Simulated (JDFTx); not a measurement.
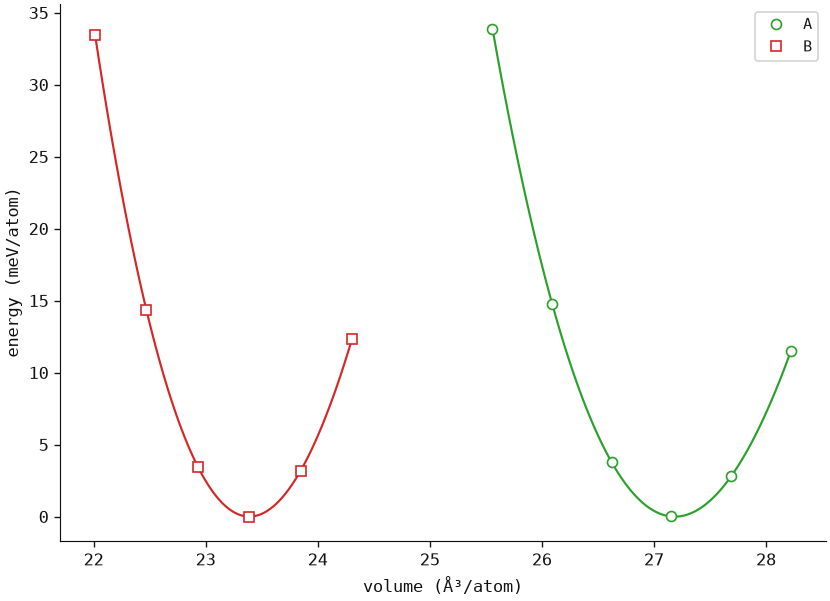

The figure compares two calculations of the energy against volume, each curve from its own zero. The first is for ThAs, space group Fm-3m (No. 225).

The cell holds 2 atoms.

Computed with JDFTx 1.7.0 (patched build): plane-wave DFT, no spin polarisation; energies at scaled volumes of the given cell, shape and fractions fixed, counted from the fit's minimum, third-order Birch-Murnaghan fit. Level: PBE.

```
       setting                                            value
        k mesh                                            8×8×8
   occupations                                      Fermi–Dirac
smearing width                                          0.05 eV
    potentials  PseudoDojo SR PBE 0.5 standard unnamed-code NC SR PBE
   wave cutoff                                          1143 eV
density cutoff                                          9143 eV
```

In the second, As is replaced by S on all its sites, which gives ThS in the same structure. The second calculation uses wave cutoff 952.399 eV.

Which of A and B is the second calculation, and what did the change do?

Answer. B. The equilibrium volume falls from 27.19 to 23.39 Å³/atom (−14 %) and the bulk modulus rises from 99.9 to 118.3 GPa (+18 %).

For both, limits of the calculation: spin-orbit coupling left out, heavy elements.

V0 and the bulk modulus come from third-order Birch–Murnaghan fits.
